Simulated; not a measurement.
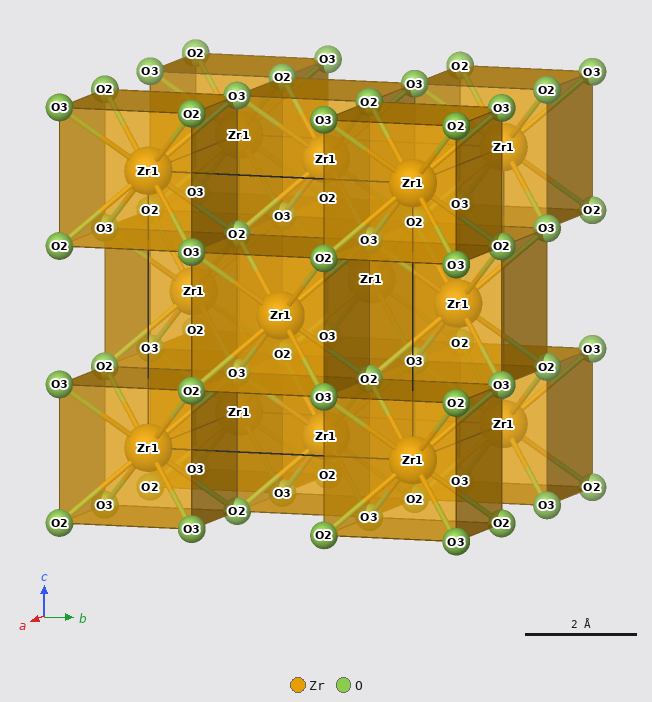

The structure of run 1 (polyhedral view of the cell 4 times as large as that of the calculation, set on its symmetry axes, seen slightly off an axis; polyhedra are completed across the faces of the cell; atoms are numbered from 1 in the order of the input).

## Two runs on ZrO$_{2}$

System: ZrO$_{2}$ (Fm-3m, 3 atoms in the cell).
Method of run 1: DFT, r2SCAN, PAW with the program's default frozen-core files, scalar-relativistic; relaxation of cell and atoms, no spin polarisation.

The structure derives from an entry of the Crystallography Open Database. Text and figures count atoms from 1; the logs count them from 0 in places.

**Input, run 1**
```yaml
crystal:
  lattice:
    - [0.0, 2.535, 2.535]
    - [2.535, 0.0, 2.535]
    - [2.535, 2.535, 0.0]
  atoms:
    - { symbol: Zr, position: [0.0, 0.0, 0.0] }
    - { symbol: O, position: [0.25, 0.25, 0.25] }
    - { symbol: O, position: [0.75, 0.75, 0.75] }
kpoints:
  mp_grid: { grid: [10, 10, 10] }
scf:
  occupations: { method: fermi_dirac, width: 0.1 }
hamiltonian:
  xc: r2scan
  pseudopotentials: { kind: paw }
relax:
  f_tol: 0.002
  max_steps: 80
  cell: {}
output:
  forces: true
  stress: true
```

Launched with:
```bash
dft run input.yaml --threads 2 --pin off --max-ram 6144MiB --backend cpu --events-out ev --progress --plain --runs-dir out
```

Hardware: 2 threads of Arm Neoverse V1, 24 GiB of memory available, shared host.

**Output, shortened to warnings, some set-up lines, iterations and results (run 1)**
```
Basis set: ecut = 500 eV, 869 PW (Γ), exchange–correlation on 108×108×108 points (64 copies of the dense FFT grid, shifted against one another)
Symmetry: 48 space group operations
k-points: 47 of 1000
Initial density: superposition of atomic densities (neutral atoms: chi_scale 0, normalization atom), corrected by the library's trained network
[...]
SCF iter   1: F=—  HF=-5337.987457 eV  |F-HF|=—  |Δ(HF+E_count)|=         —  Δρ=1.63e-2  dr2=1.05e-1  dr2_τ=1.99e-1  ethr=1.77e-3  ⟨swp⟩=5.4  Hψ=3686  notcnv=0
SCF iter   2: F=—  HF=-5338.061517 eV  |F-HF|=—  |Δ(HF+E_count)|=   7.41e-2  Δρ=1.19e-2  dr2=2.55e-2  dr2_τ=9.81e-3  ethr=4.39e-4  ⟨swp⟩=2.1  Hψ=1689  notcnv=0
SCF iter   3: F=—  HF=-5338.055602 eV  |F-HF|=—  |Δ(HF+E_count)|=   5.91e-3  Δρ=3.33e-3  dr2=1.57e-3  dr2_τ=2.21e-4  ethr=1.06e-4  ⟨swp⟩=2.0  Hψ=1260  notcnv=0
SCF iter   4: F=—  HF=-5338.055908 eV  |F-HF|=—  |Δ(HF+E_count)|=   3.06e-4  Δρ=8.01e-4  dr2=8.13e-5  dr2_τ=2.00e-5  ethr=6.55e-6  ⟨swp⟩=3.0  Hψ=1352  notcnv=0
SCF iter   5: F=—  HF=-5338.055916 eV  |F-HF|=—  |Δ(HF+E_count)|=   7.74e-6  Δρ=8.75e-5  dr2=6.23e-7  dr2_τ=2.05e-7  ethr=3.39e-7  ⟨swp⟩=2.0  Hψ=1031  notcnv=0
[... 18 lines ...]
SCF iter   3: F=—  HF=-5338.059388 eV  |F-HF|=—  |Δ(HF+E_count)|=   6.29e-6  Δρ=2.67e-5  dr2=8.19e-8  dr2_τ=1.04e-7  ethr=3.90e-10  ⟨swp⟩=2.1  Hψ=1290  notcnv=0
SCF iter   4: F=—  HF=-5338.059389 eV  |F-HF|=—  |Δ(HF+E_count)|=   1.57e-7  Δρ=2.29e-6  dr2=5.10e-10  dr2_τ=4.87e-10  ethr=3.41e-10  ⟨swp⟩=2.0  Hψ=1096  notcnv=0
SCF iter   5: F=-5338.059389 eV  HF=-5338.059389 eV  |F-HF|=1.62e-10  |Δ(HF+E_count)|=   2.62e-9  Δρ=4.04e-7  dr2=1.56e-11  dr2_τ=8.27e-12  ethr=1.00e-12  ⟨swp⟩=4.8  Hψ=3980  …
SCF 4 converged in 5 iterations: F = -5338.059389 eV  dr2 = 1.56e-11
relax step   4: F+E_penalty+E_count = -5338.05938864 eV  Δ(F+E_penalty+E_count) = -3.214e-4 eV  max|allowed force component| = 5.301e-18 eV/Å  Δτ_max = 0.0000 Å  P = -0.017 …
basis re-selected at this cell: Δ(F+E_penalty+E_count) = -3.214e-4 eV, ΔP = -0.008 GPa vs the last step (what re-selecting the basis moved, of the pressure what is left beyond the Pulay correction that the steps carried, after the strain that the cell walked since its last selection, with what the …
SCF converged after 5 iterations
Free energy (F): -5338.059389 eV
Harris-Foulkes:  -5338.059389 eV  (|F-HF|=1.62e-10)
Internal energy: -5338.059389 eV  (E = F + TS)
E sigma→0 (E₀):  -5338.059389 eV
Fermi energy:    13.808547 eV
--- Per-component energies (eV) ---
  E_band       = -80.389306
  E_kinetic    = 689.416055
  E_local      = -1139.461638  (includes V_loc(G=0)·N_el)
  E_nonlocal   = 169.276559
  E_hartree    = 376.867882
  E_xc         = -305.738508
  E_vxc        = -426.447485  (∫ρ·V_xc dr)
  E_paw        = -3289.491697  (= ΣΔE_a)
  E_vpaw       = -152.707418  (= ΣTr[D̂ρ^β])
  E_aug_tail   = 0.001929  (compensation charges beyond the density's cutoff)
  E_vtau       = 25.796879  (kinetic-family band-sum trace: ∫τ·v_τ [+ j·A + Jᵃ·Aᵃ] dr)
  E_ewald      = -1838.701347
  E_core_change = -0.228623  (= ΣΔE_core)
  E_smearing   = -0.000000  (= −TS)
  E_closure    = -0.000000  (closes the sum)
  Σ components = -5338.059389   (vs F -5338.059389, Δ=0.00e0)
--- Forces (eV/Å), atoms counted from 1 ---
  atom   1  Zr    -0.00000000     0.00000000     0.00000000
  atom   2  O     -0.00000000     0.00000000     0.00000000
  atom   3  O      0.00000000    -0.00000000    -0.00000000
  max |Σ_I F_I| component: 2.31e-18 eV/Å
--- Stress (GPa, compression-positive) ---
       -0.016711      -0.000000       0.000000
       -0.000000      -0.016711      -0.000000
       -0.000000       0.000000      -0.016711
  P = ⅓ Tr σ = -0.0167 GPa (-0.167 kbar)
--- Relaxed structure (3 steps of the walk, 3 accepted, 1 SCFs on fresh bases) ---
  F+E_penalty+E_count = -5338.05938864 eV   max|allowed force component| = 5.301e-18 eV/Å   (the final SCF, on the basis selected at the relaxed cell)
  cell:  # Å, volume = 32.9572 Å³
    - [0.0, 2.5447196939992, 2.5447196939992]
    - [2.5447196939992, -1.2738430082238973e-34, 2.5447196939992]
    - [2.5447196939992, 2.5447196939992, -1.0190744065791179e-34]
  atoms:
    - { symbol: Zr, position: [1.4173839356673667e-34, -1.9037598581640746e-34, -9.129337892710987e-35] }
[...]
```

For run 2 the input was changed thus:
```diff
-  mp_grid: { grid: [10, 10, 10] }
+  mp_grid: { grid: [6, 6, 6] }
-  occupations: { method: fermi_dirac, width: 0.1 }
+  occupations: { method: methfessel_paxton, width: 0.15 }
```

How does run 2 compare with run 1?

The free energy of run 2 is 0.01 meV per atom lower, the joint effect of these numerical settings. The number of SCF iterations is the same. The irreducible k-points go from 47 to 16. On the same kind of shared host run 2 took about 0.51 times as long.

**Output, shortened to warnings, some set-up lines, iterations and results (run 2)**
```
Basis set: ecut = 500 eV, 869 PW (Γ), exchange–correlation on 108×108×108 points (64 copies of the dense FFT grid, shifted against one another)
Symmetry: 48 space group operations
k-points: 16 of 216
Initial density: superposition of atomic densities (neutral atoms: chi_scale 0, normalization atom), corrected by the library's trained network
[...]
SCF iter   1: F=—  HF=-5337.987411 eV  |F-HF|=—  |Δ(HF+E_count)|=         —  Δρ=1.63e-2  dr2=1.05e-1  dr2_τ=1.99e-1  ethr=1.77e-3  ⟨swp⟩=5.2  Hψ=1239  notcnv=0
SCF iter   2: F=—  HF=-5338.061486 eV  |F-HF|=—  |Δ(HF+E_count)|=   7.41e-2  S|Δr|=    0.00e0  Δρ=1.19e-2  dr2=2.55e-2  dr2_τ=9.81e-3  ethr=4.39e-4  ⟨swp⟩=2.0  Hψ=573  …
SCF iter   3: F=—  HF=-5338.055575 eV  |F-HF|=—  |Δ(HF+E_count)|=   5.91e-3  S|Δr|=    0.00e0  Δρ=3.33e-3  dr2=1.57e-3  dr2_τ=2.22e-4  ethr=1.06e-4  ⟨swp⟩=2.0  Hψ=377  …
SCF iter   4: F=—  HF=-5338.055884 eV  |F-HF|=—  |Δ(HF+E_count)|=   3.09e-4  S|Δr|=    0.00e0  Δρ=7.91e-4  dr2=7.88e-5  dr2_τ=1.98e-5  ethr=6.54e-6  ⟨swp⟩=3.0  Hψ=459  …
SCF iter   5: F=—  HF=-5338.055892 eV  |F-HF|=—  |Δ(HF+E_count)|=   7.93e-6  S|Δr|=    0.00e0  Δρ=8.81e-5  dr2=6.21e-7  dr2_τ=2.03e-7  ethr=3.28e-7  ⟨swp⟩=2.0  Hψ=349  …
[... 18 lines ...]
SCF iter   3: F=—  HF=-5338.059404 eV  |F-HF|=—  |Δ(HF+E_count)|=   6.28e-6  S|Δr|=    0.00e0  Δρ=2.71e-5  dr2=8.88e-8  dr2_τ=1.04e-7  ethr=4.16e-10  ⟨swp⟩=2.2  Hψ=443  …
SCF iter   4: F=—  HF=-5338.059404 eV  |F-HF|=—  |Δ(HF+E_count)|=   1.55e-7  S|Δr|=    0.00e0  Δρ=2.36e-6  dr2=5.28e-10  dr2_τ=5.25e-10  ethr=3.70e-10  ⟨swp⟩=2.0  Hψ=373  …
SCF iter   5: F=-5338.059404 eV  HF=-5338.059404 eV  |F-HF|=1.47e-10  |Δ(HF+E_count)|=   3.13e-9  S|Δr|=    0.00e0  Δρ=4.15e-7  dr2=1.63e-11  dr2_τ=9.49e-12  ethr=1.00e-12  …
SCF 4 converged in 5 iterations: F = -5338.059404 eV  dr2 = 1.63e-11
relax step   4: F+E_penalty+E_count = -5338.05940432 eV  Δ(F+E_penalty+E_count) = -3.591e-4 eV  max|allowed force component| = 1.369e-17 eV/Å  Δτ_max = 0.0000 Å  P = -0.017 …
basis re-selected at this cell: Δ(F+E_penalty+E_count) = -3.591e-4 eV, ΔP = -0.008 GPa vs the last step (what re-selecting the basis moved, of the pressure what is left beyond the Pulay correction that the steps carried, after the strain that the cell walked since its last selection, with what the …
SCF converged after 5 iterations
Stability not checked: this state was not tested for a lower state beside it, because cold or Methfessel-Paxton smearing, or corrected tetrahedra, fill the levels in a way that the test cannot read (fill_not_monotonic; see scf.lower_state_search)
Free energy (F): -5338.059404 eV
Harris-Foulkes:  -5338.059404 eV  (|F-HF|=1.47e-10)
Internal energy: -5338.059404 eV  (E = F + TS)
E sigma→0 (E₀):  -5338.059404 eV
Fermi energy:    13.787766 eV
Step filling:    the computed levels leave a gap of 3.8864 eV = 25.9 smearing widths at the electron count; against every level under it full and every level over it empty, smearing changes F+E_penalty+E_count by +1.24e-73 meV and its σ→0 estimate by -1.03e-71 meV
--- Per-component energies (eV) ---
  E_band       = -80.387801
  E_kinetic    = 689.417168
  E_local      = -1139.459215  (includes V_loc(G=0)·N_el)
  E_nonlocal   = 169.275993
  E_hartree    = 376.867285
  E_xc         = -305.738831
  E_vxc        = -426.447908  (∫ρ·V_xc dr)
  E_paw        = -3289.491567  (= ΣΔE_a)
  E_vpaw       = -152.707276  (= ΣTr[D̂ρ^β])
  E_aug_tail   = 0.001929  (compensation charges beyond the density's cutoff)
  E_vtau       = 25.796894  (kinetic-family band-sum trace: ∫τ·v_τ [+ j·A + Jᵃ·Aᵃ] dr)
  E_ewald      = -1838.703542
  E_core_change = -0.228623  (= ΣΔE_core)
  E_smearing   = 0.000000  (= −TS)
  E_closure    = 0.000000  (closes the sum)
  Σ components = -5338.059404   (vs F -5338.059404, Δ=0.00e0)
--- Forces (eV/Å), atoms counted from 1 ---
  atom   1  Zr    -0.00000000     0.00000000     0.00000000
  atom   2  O     -0.00000000     0.00000000     0.00000000
  atom   3  O      0.00000000    -0.00000000     0.00000000
  max |Σ_I F_I| component: 3.61e-18 eV/Å
--- Stress (GPa, compression-positive) ---
       -0.016993      -0.000000      -0.000000
       -0.000000      -0.016993      -0.000000
       -0.000000      -0.000000      -0.016993
  P = ⅓ Tr σ = -0.0170 GPa (-0.170 kbar)
[...]
```

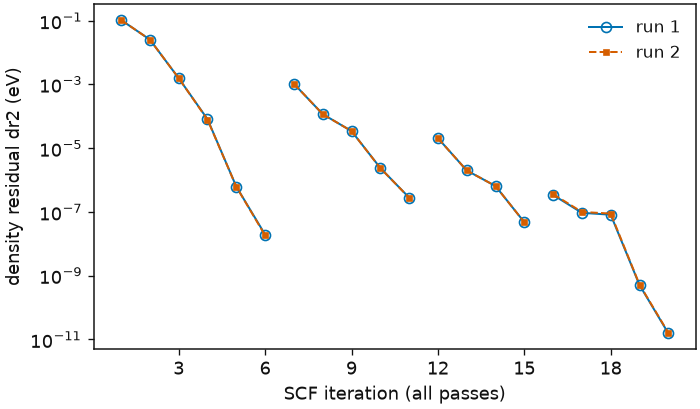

Convergence of the two runs: density residual dr2 against the SCF iteration. A break in a curve parts two SCF passes. Run 1 takes 20 iterations in all, and run 2 takes 20.

**The two runs side by side**

```tsv
quantity	run 1	run 2
outcome	converged	converged
free energy per atom (eV)	−1779.3531	−1779.3531
pressure (GPa)	−0.02	−0.02
largest force (eV/Å)	0.000	0.000
SCF iterations	20	20
irreducible k-points	47	16
wall time (shared host)	6.9 s	3.5 s
```
